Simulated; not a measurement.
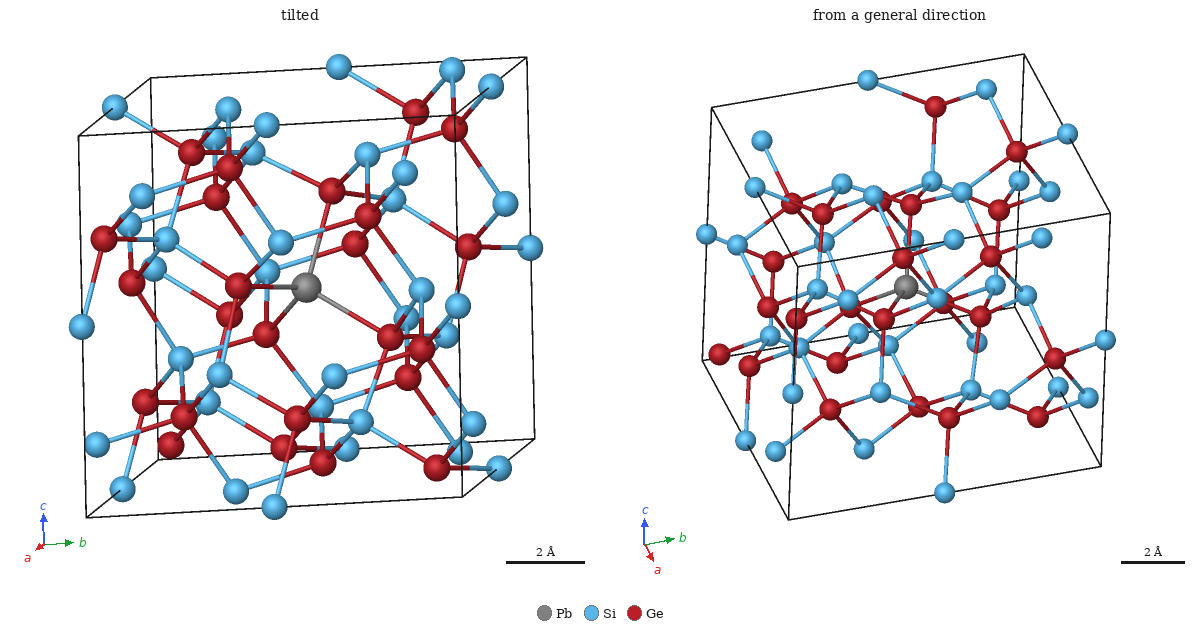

The image is a ball-and-stick drawing of a crystal, viewed slightly off an axis and from a general direction. The outline marks the supercell. The host is SiGe, in a cell of 48 sites, and the cell is neutral.

How does this supercell depart from the perfect host?

Lead on a silicon site (a substitutional impurity). It is bonded to four Ge in a tetrahedral arrangement at about 2.7 Å.

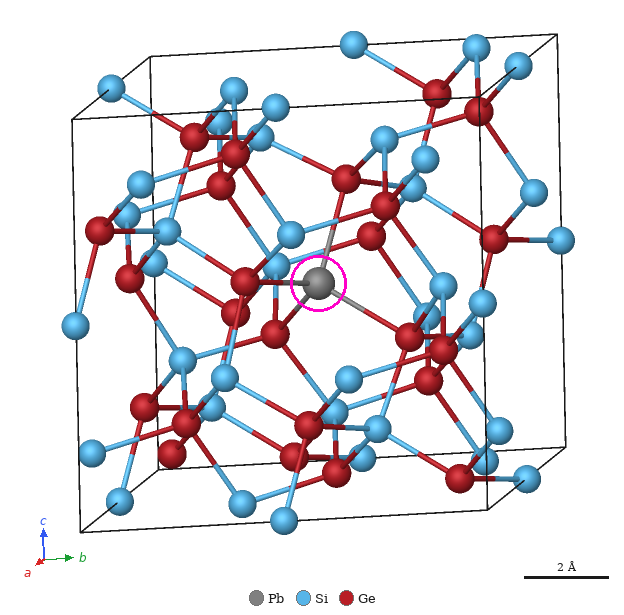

The same cell with a ring at the defect's site.

The atoms were relaxed in the host's cell with DFT PBE, scalar-relativistic, plane waves, PAW.

Cost: a run of the PBE relaxation behind this (48 atoms in its input) took 2.5 min of wall time on 4 threads of Arm Neoverse V1, with a peak memory of 2.8 GiB. The machine was shared, and the program was a development build.
